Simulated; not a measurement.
**Geometry relaxation, with input and output: Ti2C (part 2 of 2)**

Ti2C (9 atoms in the cell); DFT r2SCAN, scalar-relativistic, plane waves, PAW; cutoff 500 eV, 12×12×4 k-mesh, Gaussian smearing of 0.1 eV. The structure derives from a Materials Project entry. The run did not end well. It belongs to a series of runs on one base structure; here: uniaxial strain along c, a, b and atoms relaxed: +1.0 %.

Geometry of the input (Å; fractional positions):
```
3.0703  0.0000  0.0000
-1.5351  2.6589  0.0000
0.0000  0.0000  14.6072
Ti 0.3333  0.6667  0.9119
Ti 0.0000  0.0000  0.7548
Ti 0.0000  0.0000  0.2452
Ti 0.6667  0.3333  0.0881
Ti 0.6667  0.3333  0.5785
Ti 0.3333  0.6667  0.4215
C  0.6667  0.3333  0.8333
C  0.3333  0.6667  0.1667
C  0.0000  0.0000  0.5000
```

The program's output, continued
```
SCF iter   1: F=—  HF=-15787.923406 eV  |F-HF|=—  |Δ(HF+E_count)|=         —  Δρ=1.15e-4  dr2=2.87e-5  dr2_τ=2.45e-5  ethr=4.56e-8  ⟨swp⟩=2.6  Hψ=35930  notcnv=0
preconditioner: auto → Kerker (q_TF=auto, 2.572 Å⁻¹)  [metal: Δε(μ)=0.023 eV  Ē_g=5.437 eV  σ=0.100 eV  W_gap=0.13  n_scr=40 (ndim 8)  ℏωp=20.4 eV  f_vac=0.000  D(μ)=5.90/eV (n_scr^D=66)]
SCF iter   2: F=—  HF=-15787.923448 eV  |F-HF|=—  |Δ(HF+E_count)|=   4.19e-5  Δρ=4.34e-5  dr2=4.87e-6  dr2_τ=2.73e-7  ethr=3.42e-8  ⟨swp⟩=2.2  Hψ=12189  notcnv=0
SCF iter   3: F=—  HF=-15787.923447 eV  |F-HF|=—  |Δ(HF+E_count)|=   8.70e-7  Δρ=1.35e-5  dr2=4.27e-7  dr2_τ=3.15e-8  ethr=5.79e-9  ⟨swp⟩=2.0  Hψ=11157  notcnv=0
SCF iter   4: F=—  HF=-15787.923447 eV  |F-HF|=—  |Δ(HF+E_count)|=   2.44e-8  Δρ=4.88e-6  dr2=1.04e-7  dr2_τ=2.56e-9  ethr=5.08e-10  ⟨swp⟩=2.0  Hψ=9312  notcnv=0
SCF iter   5: F=-15787.923447 eV  HF=-15787.923447 eV  |F-HF|=9.40e-10  |Δ(HF+E_count)|=   1.84e-8  Δρ=1.72e-6  dr2=3.89e-9  dr2_τ=1.74e-10  ethr=2.77e-11  ⟨swp⟩=2.6  Hψ=27273  notcnv=0
SCF 4 converged in 5 iterations: F = -15787.923447 eV  dr2 = 3.89e-9
relax step   4: F+E_penalty+E_count = -15787.92344667 eV  Δ(F+E_penalty+E_count) = +2.174e-5 eV  max|allowed force component| = 1.378e-3 eV/Å  Δτ_max = 0.0001 Å  P = -0.747 GPa  Ω = 119.576 Å³  energy of the carried Pulay correction = -1.834e-4 eV  fix = [c, alpha, beta, gamma]  reactions: c -2.171 GPa; alpha +0.000, beta -0.000, gamma -0.000 GPa/rad  (5 SCF iters, dr2 threshold 2.33e-8 eV, accepted)
Crystal: 9 atoms, lattice volume = 119.558 Å³
iter 1 solved again at ethr=2.44e-9 eV; its pass at ethr=3.10e-3 eV (dr2=2.05e-6 eV) is discarded
SCF iter   1: F=—  HF=-15787.923456 eV  |F-HF|=—  |Δ(HF+E_count)|=         —  Δρ=2.84e-5  dr2=1.55e-6  dr2_τ=1.48e-6  ethr=2.44e-9  ⟨swp⟩=3.0  Hψ=38383  notcnv=0
preconditioner: auto → Kerker (q_TF=auto, 2.572 Å⁻¹)  [metal: Δε(μ)=0.023 eV  Ē_g=5.439 eV  σ=0.100 eV  W_gap=0.13  n_scr=40 (ndim 8)  ℏωp=20.4 eV  f_vac=0.000  D(μ)=5.90/eV (n_scr^D=66)]
SCF iter   2: F=—  HF=-15787.923459 eV  |F-HF|=—  |Δ(HF+E_count)|=   2.09e-6  Δρ=1.06e-5  dr2=2.15e-7  dr2_τ=1.77e-8  ethr=1.85e-9  ⟨swp⟩=3.0  Hψ=15761  notcnv=0
SCF iter   3: F=—  HF=-15787.923458 eV  |F-HF|=—  |Δ(HF+E_count)|=   2.35e-8  Δρ=3.15e-6  dr2=1.35e-8  dr2_τ=2.08e-9  ethr=2.56e-10  ⟨swp⟩=2.0  Hψ=11000  notcnv=0
SCF iter   4: F=-15787.923458 eV  HF=-15787.923458 eV  |F-HF|=1.26e-9  |Δ(HF+E_count)|=   2.71e-9  Δρ=1.15e-6  dr2=2.69e-9  dr2_τ=7.83e-11  ethr=3.66e-12  ⟨swp⟩=4.0  Hψ=25592  notcnv=0
SCF 5 converged in 4 iterations: F = -15787.923458 eV  dr2 = 2.69e-9
relax step   5: F+E_penalty+E_count = -15787.92345849 eV  Δ(F+E_penalty+E_count) = -1.182e-5 eV  max|allowed force component| = 6.861e-5 eV/Å  Δτ_max = 0.0000 Å  P = -0.718 GPa  Ω = 119.558 Å³  energy of the carried Pulay correction = -1.736e-4 eV  fix = [c, alpha, beta, gamma]  reactions: c -2.155 GPa; alpha +0.000, beta -0.000, gamma -0.000 GPa/rad  (4 SCF iters, dr2 threshold 3.07e-9 eV, accepted)
Initial wavefunctions: pseudopotential atomic-orbital guess (no wavefunctions were taken with the density)
iter 1 solved again at ethr=1.96e-7 eV; its pass at ethr=3.10e-3 eV (dr2=1.64e-4 eV) is discarded
SCF iter   1: F=—  HF=-15787.923619 eV  |F-HF|=—  |Δ(HF+E_count)|=         —  Δρ=4.81e-5  dr2=5.82e-8  dr2_τ=6.66e-8  ethr=1.96e-7  ⟨swp⟩=3.3  Hψ=51022  notcnv=0
eigensolver tolerance schedule: the retry pair's looser diagonalisation over-reported the residual by 2821.01 of it (diagonalisation noise at 0.22 of the residual, at the tolerance the schedule requests for it); recorded, not acted on — ethr = c·dr2/N_el stays at c = 1.0e-1
SCF iter   2: F=—  HF=-15787.923631 eV  |F-HF|=—  |Δ(HF+E_count)|=   1.24e-5  Δρ=2.44e-5  dr2=1.59e-8  dr2_τ=1.81e-7  ethr=6.93e-11  ⟨swp⟩=3.0  Hψ=15448  notcnv=0
SCF iter   3: F=—  HF=-15787.923635 eV  |F-HF|=—  |Δ(HF+E_count)|=   3.56e-6  Δρ=5.58e-7  dr2=3.17e-10  dr2_τ=5.02e-11  ethr=1.89e-11  ⟨swp⟩=2.0  Hψ=14355  notcnv=0
SCF iter   4: F=—  HF=-15787.923635 eV  |F-HF|=—  |Δ(HF+E_count)|=  4.15e-10  Δρ=3.22e-7  dr2=1.20e-10  dr2_τ=8.60e-12  ethr=1.00e-12  ⟨swp⟩=2.5  Hψ=11456  notcnv=0
SCF iter   5: F=—  HF=-15787.923635 eV  |F-HF|=—  |Δ(HF+E_count)|=  1.60e-10  Δρ=7.02e-8  dr2=9.39e-12  dr2_τ=2.10e-12  ethr=1.00e-12  ⟨swp⟩=2.1  Hψ=10712  notcnv=0
```

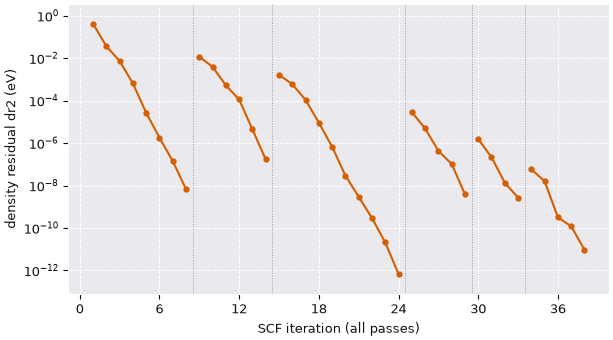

**Figure 1.** Convergence of the self-consistent field: density residual dr2 against the SCF iteration. Dotted lines part the SCF passes that the log prints in full.

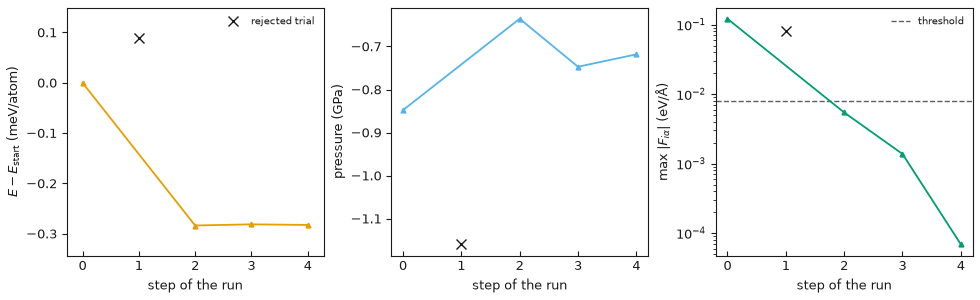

**Figure 2.** Progress of the relaxation, step by step (the first geometry is step 0 here and step 1 in the log). The run was cut off at its time limit before it had confirmed the relaxation, so the last structure need not be the relaxed one. The largest moves relative to the cell, 0.007 Å, are those of Ti1, Ti2, Ti3, Ti4, Ti5 and Ti6. C stays in place. Cell: a = b 3.070 → 3.074 Å (+0.1 %), c stays at 14.607 Å. Volume +0.3 %. Among the contacts that change: Ti1–Ti2 2.900 → 2.890 Å. The space group stays R-3m (No. 166). Over 4 geometry steps the energy falls by 0.3 meV per atom. The largest force component goes from 0.12 to under 0.0001 eV/Å. The pressure goes from −0.85 to −0.72 GPa. The line search rejected the trial step at point 1 (counted from 0) and went back. (Atoms are counted from 1 in the order of the input.)

Trajectory as extended XYZ (Å, eV, eV/Å), 5 frames, from step=1 to step=5
```
9
Lattice="3.0703 0.0000 0.0000 -1.5351 2.6589 0.0000 0.0000 0.0000 14.6072" Properties=species:S:1:pos:R:3:forces:R:3 step=1 energy=-15787.92092 pressure_GPa=-0.85
Ti    0.0000    1.7726   13.3200    0.0000   0.0000  -0.1217
Ti    0.0000    0.0000   11.0253    0.0000   0.0000   0.1217
Ti    0.0000    0.0000    3.5819    0.0000   0.0000  -0.1217
Ti    1.5351    0.8863    1.2872    0.0000   0.0000   0.1217
Ti    1.5351    0.8863    8.4509    0.0000   0.0000  -0.1217
Ti    0.0000    1.7726    6.1562    0.0000   0.0000   0.1217
C     1.5351    0.8863   12.1727    0.0000   0.0000   0.0000
C     0.0000    1.7726    2.4345    0.0000   0.0000   0.0000
C     0.0000    0.0000    7.3036    0.0000   0.0000   0.0000
9
Lattice="3.0822 0.0000 0.0000 -1.5411 2.6693 0.0000 0.0000 0.0000 14.6072" Properties=species:S:1:pos:R:3:forces:R:3 step=2 energy=-15787.92011 pressure_GPa=-1.16 accepted=F
Ti    0.0000    1.7795   13.3069    0.0000   0.0000   0.0820
Ti    0.0000    0.0000   11.0384    0.0000   0.0000  -0.0820
Ti    0.0000    0.0000    3.5688    0.0000   0.0000   0.0820
Ti    1.5411    0.8898    1.3003    0.0000   0.0000  -0.0820
Ti    1.5411    0.8898    8.4378    0.0000   0.0000   0.0820
Ti    0.0000    1.7795    6.1694    0.0000   0.0000  -0.0820
C     1.5411    0.8898   12.1727    0.0000   0.0000   0.0000
C     0.0000    1.7795    2.4345    0.0000   0.0000   0.0000
C     0.0000    0.0000    7.3036    0.0000   0.0000   0.0000
9
Lattice="3.0737 0.0000 0.0000 -1.5368 2.6619 0.0000 0.0000 0.0000 14.6072" Properties=species:S:1:pos:R:3:forces:R:3 step=3 energy=-15787.92347 pressure_GPa=-0.64
Ti    0.0000    1.7746   13.3128    0.0000   0.0000   0.0055
Ti    0.0000    0.0000   11.0325    0.0000   0.0000  -0.0055
Ti    0.0000    0.0000    3.5747    0.0000   0.0000   0.0055
Ti    1.5368    0.8873    1.2944    0.0000   0.0000  -0.0055
Ti    1.5368    0.8873    8.4438    0.0000   0.0000   0.0055
Ti    0.0000    1.7746    6.1634    0.0000   0.0000  -0.0055
C     1.5368    0.8873   12.1727    0.0000   0.0000   0.0000
C     0.0000    1.7746    2.4345    0.0000   0.0000   0.0000
C     0.0000    0.0000    7.3036    0.0000   0.0000   0.0000
9
Lattice="3.0745 0.0000 0.0000 -1.5372 2.6626 0.0000 0.0000 0.0000 14.6072" Properties=species:S:1:pos:R:3:forces:R:3 step=4 energy=-15787.92345 pressure_GPa=-0.75
Ti    0.0000    1.7751   13.3129    0.0000   0.0000  -0.0014
Ti    0.0000    0.0000   11.0324    0.0000   0.0000   0.0014
Ti    0.0000    0.0000    3.5748    0.0000   0.0000  -0.0014
Ti    1.5372    0.8875    1.2942    0.0000   0.0000   0.0014
Ti    1.5372    0.8875    8.4439    0.0000   0.0000  -0.0014
Ti    0.0000    1.7751    6.1633    0.0000   0.0000   0.0014
C     1.5372    0.8875   12.1727    0.0000   0.0000   0.0000
C     0.0000    1.7751    2.4345    0.0000   0.0000   0.0000
C     0.0000    0.0000    7.3036    0.0000   0.0000   0.0000
9
Lattice="3.0743 0.0000 0.0000 -1.5371 2.6624 0.0000 0.0000 0.0000 14.6072" Properties=species:S:1:pos:R:3:forces:R:3 step=5 energy=-15787.92346 pressure_GPa=-0.72
Ti    0.0000    1.7749   13.3129    0.0000   0.0000  -0.0001
Ti    0.0000    0.0000   11.0324    0.0000   0.0000   0.0001
Ti    0.0000    0.0000    3.5748    0.0000   0.0000  -0.0001
Ti    1.5371    0.8875    1.2943    0.0000   0.0000   0.0001
Ti    1.5371    0.8875    8.4439    0.0000   0.0000  -0.0001
Ti    0.0000    1.7749    6.1633    0.0000   0.0000   0.0001
C     1.5371    0.8875   12.1727    0.0000   0.0000   0.0000
C     0.0000    1.7749    2.4345    0.0000   0.0000   0.0000
C     0.0000    0.0000    7.3036    0.0000   0.0000   0.0000
```

What the run reported

```json
{"quantity": "outcome", "value": "stopped at the time limit"}
{"quantity": "space group (tolerance 0.01 Å)", "value": "R-3m (166)"}
{"quantity": "final cell", "value": "a = 3.074 Å, b = 3.074 Å, c = 14.607 Å, α = 90.00°, β = 90.00°, γ = 120.00°"}
{"quantity": "wall time", "value": "11 min"}
{"quantity": "peak memory", "value": "1.3 GiB"}
```

The run was cut off by its time limit, so the output is incomplete.

Hardware used: one thread of Intel Xeon at 2.7 GHz. The host was shared with other jobs. The program was a development build.
